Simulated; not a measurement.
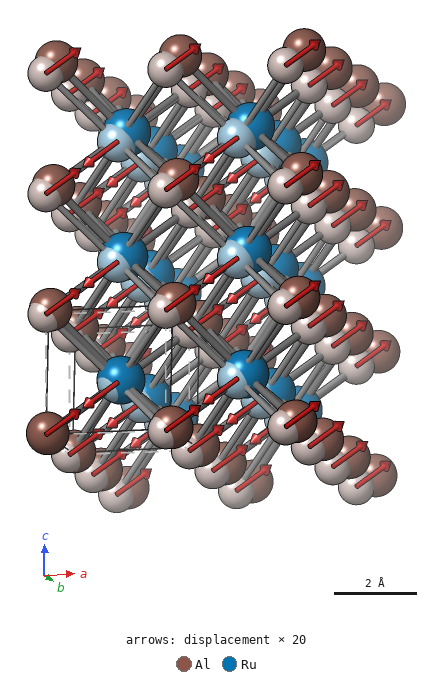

A symmetric starting cell of AlRu, drawn pale, and a changed version of it, drawn solid. The red arrows show how the atoms are displaced (without the part that the change of the cell carries along), magnified 20 times. Besides, the cell is strained by +7.0 % along [1 1 1] and +1.0 % across it (volume +9.1 %). A ball-and-stick model of the cell of the calculation, repeated 2 × 3 × 3 with one cell outlined, seen from a free direction.

Method: DFT PBE, scalar-relativistic, plane waves, PAW. (plane-wave cutoff 420 eV; k-point mesh 12 × 12 × 12; occupations gaussian; smearing width 0.1 eV; no spin polarisation)

Question: Describe the displacements and the computed response.

Answer: Atoms are displaced by 0.06 Å relative to the cell: Al 0.06 Å along [1 1 1], Ru 0.06 Å along [−1 −1 −1]. No relaxation follows. The starting cell wasn't computed here and needn't be at equilibrium, so the pressure needn't be due to the change alone. The pressure is −11.7 GPa (not all of it need come from the change, since the unchanged cell can be under pressure at this level too). The principal stresses (compression positive) are −17.3 GPa along [1 1 1] and −8.9 GPa across it. The largest forces, 0.49 eV/Å, act on Al and Ru; on the Ru atom it points along [1 1 1]. The forces point straight back along the displacements (cosine −1.00). Some distances before and after: Al–Ru 2.591 → 2.592 to 2.900 Å. The space group (tolerance 0.01 Å) goes from Pm-3m (No. 221) to R3m (No. 160).

The PBE single point behind this (2 atoms in its input) needed 11 s on one thread (processor not recorded). The command was `dft run input.yaml --threads 1 --pin off --max-ram 1331MiB --backend cpu --events-out ev --progress --plain --runs-dir out`. The program was a development build.
